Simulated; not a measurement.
A series of calculations on NbP

**1. A change**

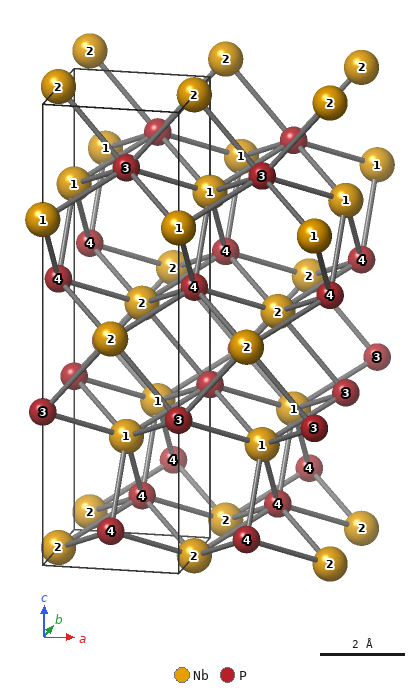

The starting point is a symmetric starting cell of NbP. The picture is a ball-and-stick view of the conventional cell (2 times the calculation's cell), repeated 2 × 2 × 1 with one cell outlined, seen slightly off an axis. Lengths and directions refer to the drawn axes.

The calculation used DFT PBE, scalar-relativistic, plane waves, PAW. Set-up: plane-wave cutoff 420 eV; k-point mesh 14 × 14 × 14; occupations gaussian; smearing width 0.05 eV; no spin polarisation.

The variant: The cell is strained by +0.4 % along c and −2.6 % across it (volume −4.9 %) and atoms are displaced by 0.10 Å relative to the cell: Nb2 0.10 Å along −c, P4 0.10 Å along +c. No relaxation follows. The starting cell wasn't computed here and needn't be at equilibrium, so the pressure needn't be due to the change alone.

The input:
```yaml
crystal:
  lattice:
    - [-1.6305712866, 1.6305712866, 5.7603133567]
    - [1.6305712866, -1.6305712866, 5.7603133567]
    - [1.6305712866, 1.6305712866, -5.7603133567]
  atoms:
    - { symbol: Nb, position: [0.7411701628, 0.7411701628, 0.0] }
    - { symbol: Nb, position: [0.4911701628, 0.9911701628, 0.5] }
    - { symbol: P, position: [0.3414584072, 0.3414584072, 0.0] }
    - { symbol: P, position: [0.0914584172, 0.5914584172, 0.5] }
basis:
  ecutwfc: 420
kpoints:
  mp_grid: { grid: [14, 14, 14] }
hamiltonian:
  xc: pbe
scf:
  occupations: { method: gaussian, width: 0.05 }
output:
  forces: true
  stress: true
  eigenvalues: true
```

Launched with:
```bash
dft run input.yaml --threads 1 --pin off --max-ram 1331MiB --backend cpu --events-out ev --progress --plain --runs-dir out
```

Q: What is the effect?

A: The pressure is 12.4 GPa (not all of it need come from the change, since the unchanged cell can be under pressure at this level too). The principal stresses (compression positive) are 13.6 GPa along c and 11.9 GPa across it. The largest forces, 2.8 eV/Å, act on Nb1, Nb2, P3 and P4; on P3 it points along −c. The forces point straight back along the displacements (cosine −1.00). Among the bonded contacts that change: Nb–P 2.551 → 2.374 to 2.579 Å. The space group stays I4_1md (No. 109).

Drawn alike, the variant:

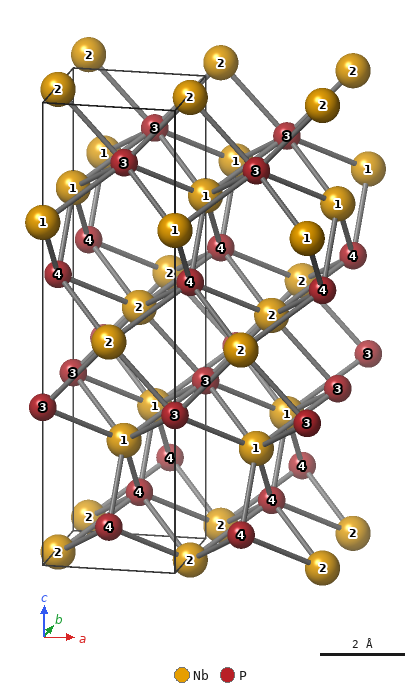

**2. A change**

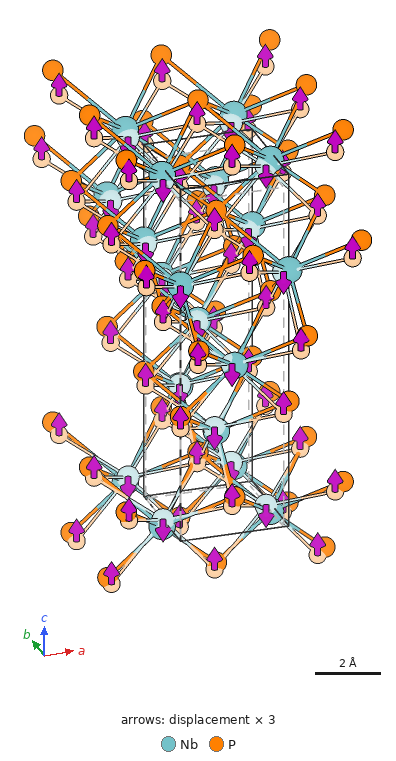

A symmetric starting cell of NbP, drawn pale, and a changed version of it, drawn solid. The purple arrows show how the atoms are displaced (without the part that the change of the cell carries along), magnified 3 times. Besides, the cell is strained by +3.6 % along c and +5.1 % across it (volume +14.6 %). Style: ball-and-stick. Shown: the conventional cell (2 times the calculation's cell), repeated 1 × 2 × 1 with one cell outlined, from a free direction. Lengths and directions refer to the drawn axes.

These are results of an electronic-structure code, DFT PBE, scalar-relativistic, plane waves, PAW, not measurements. (plane-wave cutoff 420 eV; k-point mesh 14 × 14 × 14; occupations gaussian; smearing width 0.05 eV; no spin polarisation)

**Describe the displacements and the computed response.**

Atoms are displaced by 0.26 Å relative to the cell. No relaxation follows. The starting cell wasn't computed here and needn't be at equilibrium, so the pressure needn't be due to the change alone. Near-neighbour distances before and after: Nb–P 2.551 → 2.294 to 2.910 Å. The space group stays I4_1md (No. 109). The pressure is −3.7 GPa (not all of it need come from the change, since the unchanged cell can be under pressure at this level too). The principal stresses (compression positive) are 0.3 GPa along c and −5.8 GPa across it. The largest forces, 4.6 eV/Å, act on Nb and P. The forces point straight back along the displacements (cosine −1.00).

**3. Distortion**

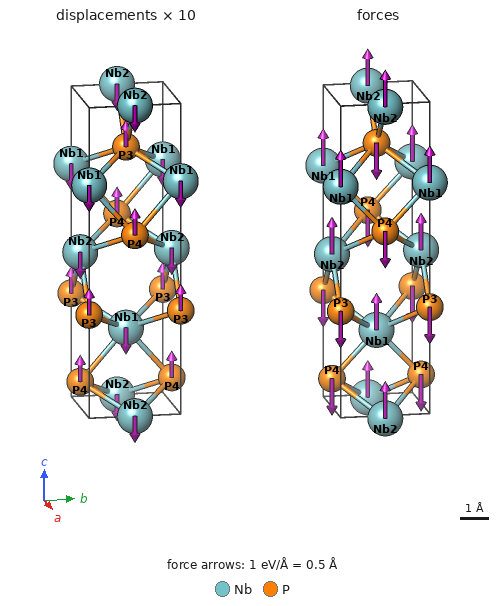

Left: a symmetric starting cell of NbP, with purple arrows for the displacements applied to it (without the part that the change of the cell carries along). Right: the displaced structure with the computed forces. Besides, the cell is strained by +0.4 % along c and −2.6 % across it (volume −4.9 %). The picture is a ball-and-stick view of the conventional cell (2 times the calculation's cell), seen slightly off an axis. Lengths and directions refer to the drawn axes.

Method: DFT PBE, scalar-relativistic, plane waves, PAW. Set-up: plane-wave cutoff 420 eV; k-point mesh 14 × 14 × 14; occupations gaussian; smearing width 0.05 eV; no spin polarisation.

> Describe the distortion and the response.

Atoms are displaced by 0.10 Å relative to the cell: Nb2 0.10 Å along −c, P4 0.10 Å along +c. No relaxation follows. The starting cell wasn't computed here and needn't be at equilibrium, so the pressure needn't be due to the change alone. Near-neighbour distances before and after: Nb–P 2.551 → 2.374 to 2.579 Å. The space group stays I4_1md (No. 109). The pressure is 12.4 GPa (not all of it need come from the change, since the unchanged cell can be under pressure at this level too). The principal stresses (compression positive) are 13.6 GPa along c and 11.9 GPa across it. The largest forces, 2.8 eV/Å, act on Nb1, Nb2, P3 and P4; on P3 it points along −c. The forces point straight back along the displacements (cosine −1.00).

Cost: of two timed runs behind this (PBE single point; inputs of 4 atoms), the shorter needed 27 s of wall time and the longer 31 s, on one thread (processor not recorded). The program was a development build.
